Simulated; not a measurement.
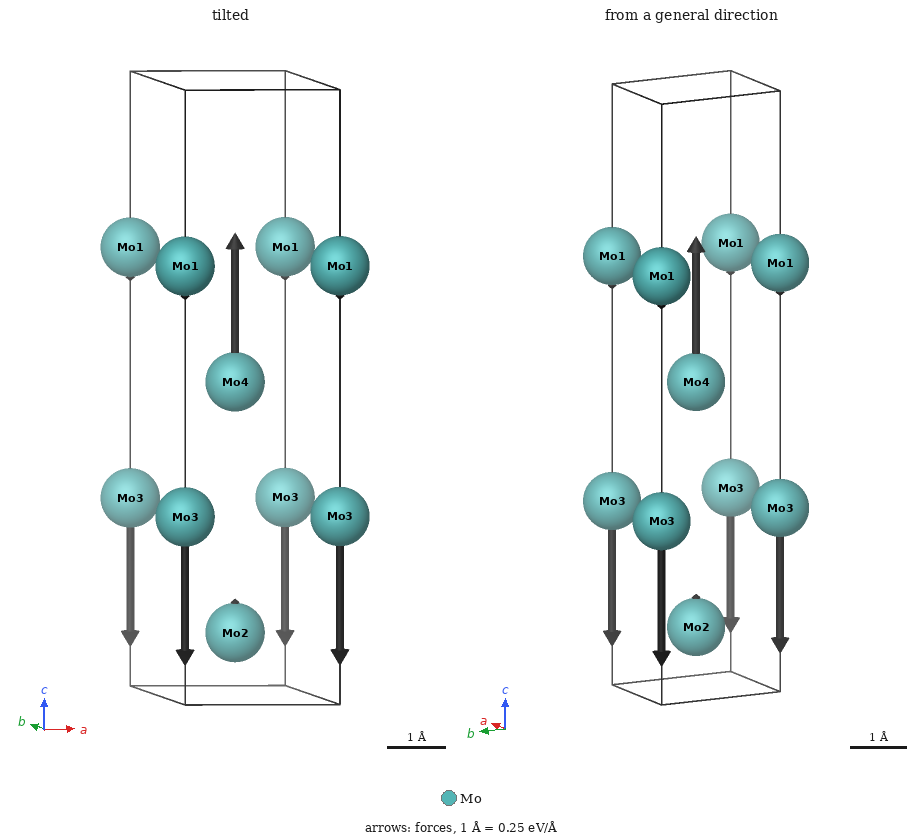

View slightly off an axis and from a general direction, drawn as a spheres-only model. The lines enclose the simulation cell; boundary atoms appear with their images. The arrows are the computed forces on the atoms.

System: Mo. Level of theory and settings: DFT PBEsol, scalar-relativistic, plane waves, PAW, a cutoff energy of 420 eV, the zone sampled with 23×23×7 points, Gaussian smearing of 0.15 eV, no spin polarisation.

Is the structure at a minimum of the energy?

No. The atoms still feel forces of up to about 0.54 eV/Å, far above a usual threshold of 0.01 to 0.03 eV/Å.

Where does the largest force act?

Mo3 and Mo4, about 0.54 eV/Å.

Origin of the cell: a structure as deposited in the Crystallography Open Database. The crystal was then opened or pressed together across a cut. It went into a calculation with the program.

Time and hardware: the PBEsol single point behind this (4 atoms in its input) took 1.9 min on 2 threads of AMD EPYC (Zen 3), with a peak memory of 1.3 GiB. The host was shared, so the time is rough. The program was a development build.
